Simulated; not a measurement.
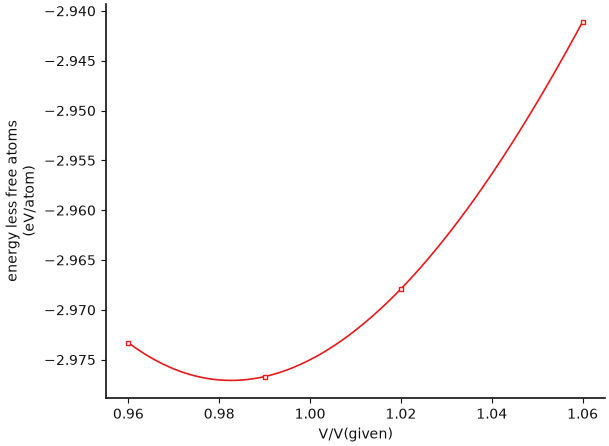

The figure shows the energy less free atoms against V/V(given) for ZnAu, space group Pm-3m (No. 221).

Starting cell:
```
CELL_PARAMETERS angstrom
3.14700 0.00000 0.00000
0.00000 3.14700 0.00000
0.00000 0.00000 3.14700
ATOMIC_POSITIONS crystal
Zn 0.50000 0.50000 0.50000
Au 0.00000 0.00000 0.00000
```

Computed with an electronic-structure code: periodic Kohn-Sham DFT of a crystal at fixed atoms, scaled to the stated factor times the given cell; pressure positive in compression, energy less spherical unpolarised free atoms. Level: PBEsol, no spin-orbit coupling.

| setting | value |
| --- | --- |
| method | all-electron LAPW |
| relativity | scalar |
| k mesh | 13×13×13 |
| occupations | Fermi–Dirac |
| smearing width | 0.05 eV |
| basis error target | 0.5 (meV/atom) |
| nucleus | Gaussian |

V(given) is 15.58 Å³/atom.

From this curve and the settings, what does the calculation give for the pressure at the same points?

The pressure falls from 3.5 GPa at V/V(given) 0.96 to −8.8 GPa at 1.06, and changes sign near 0.98.

| V/V(given) | pressure (GPa) |
| --- | --- |
| 0.96 | 3.5 |
| 0.99 | −1.1 |
| 1.02 | −4.8 |
| 1.06 | −8.8 |

Note: no spin-orbit coupling on heavy atoms.

Time and hardware: 4 timed runs behind this (inputs of 2 atoms) took 20 to 26 s of wall time each, on one thread of Intel Xeon 6975P-C (Granite Rapids). Launch command: `dft run input.yaml --threads 1 --pin off --max-ram 3072MiB --backend cpu --events-out ev --progress --plain --runs-dir out`. The hosts were shared, and the program was a development build.
